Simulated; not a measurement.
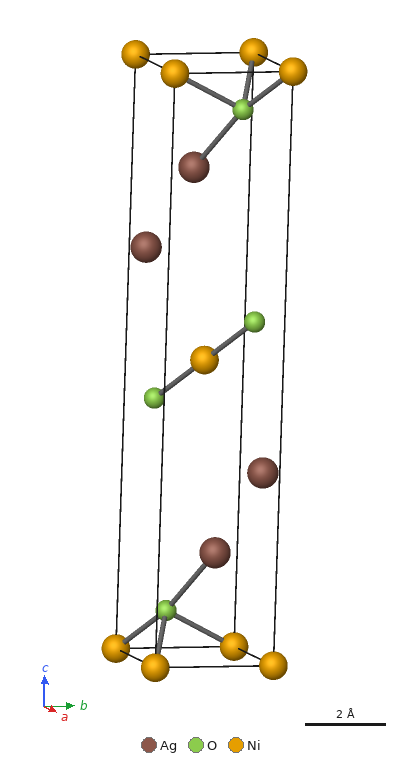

The image is a ball-and-stick drawing of a crystal, viewed slightly off an axis. The frame is the cell (the run's own, in a reduced setting); atoms at its boundary are shown with their periodic copies.

```xyz
10
Lattice="-3.0174 0.0000 0.0000 -1.5087 -2.6131 0.0000 -1.5087 -0.8710 15.3152" Properties=species:S:1:pos:R:3 pbc="T T T"
Ag   -4.5261   -2.6131    4.9214
Ag   -3.0174   -1.7421   12.5791
Ag   -3.0174   -1.7421    2.7361
Ag   -1.5087   -0.8710   10.3938
O    -4.5261   -2.6131    8.7749
O    -1.5087   -0.8710    1.1173
O    -4.5261   -2.6131   14.1979
O    -1.5087   -0.8710    6.5403
Ni   -1.5087   -0.8710   15.3152
Ni   -3.0174   -1.7421    7.6576
```

All computed values are from DFT, PAW plane waves, PBE+U. Settings: 420 eV cutoff, k-points about 0.36 Å⁻¹ apart, Fermi-Dirac smearing of 0.1 eV, U = 7.11 eV and J = 0.94 eV on Ni d, collinear spins.

**Where do the moments sit, and how are they aligned?**

In the lowest state found: antiferromagnetic (within this cell). Site moments: 1 Ni +1.6 μB and 1 Ni −1.6 μB. The net spin moment of the whole cell is 0.0 μB.

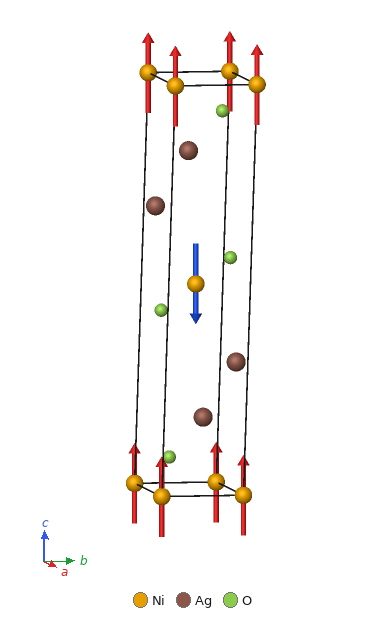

Arrows are the site magnetic moments above 0.25 μB (those induced on non-metal atoms are left out); longer means larger, and red and blue are up and down (without spin-orbit coupling the axis itself is arbitrary).

Origin of the cell: a structure as deposited in the Crystallography Open Database, scaled to 96.5 % of the listed volume. Atoms and cell were optimised with the program, DFT, PAW plane waves, PBE+U.

At this level of theory the cell isn't at rest (compressed, at 5 GPa), so its distances can differ from those at equilibrium, the more so the softer the solid, and its magnetic state may change on relaxation.

Cost: the run behind this (10 atoms in its input) took 9.2 min (wall time) on 2 threads of Arm Neoverse V2. Launch command: `dft run input.yaml --threads 2 --pin off --max-ram 4096MiB --backend cpu --events-out ev --progress --plain --runs-dir out`. The host was shared, so the time is rough. The program was a development build.
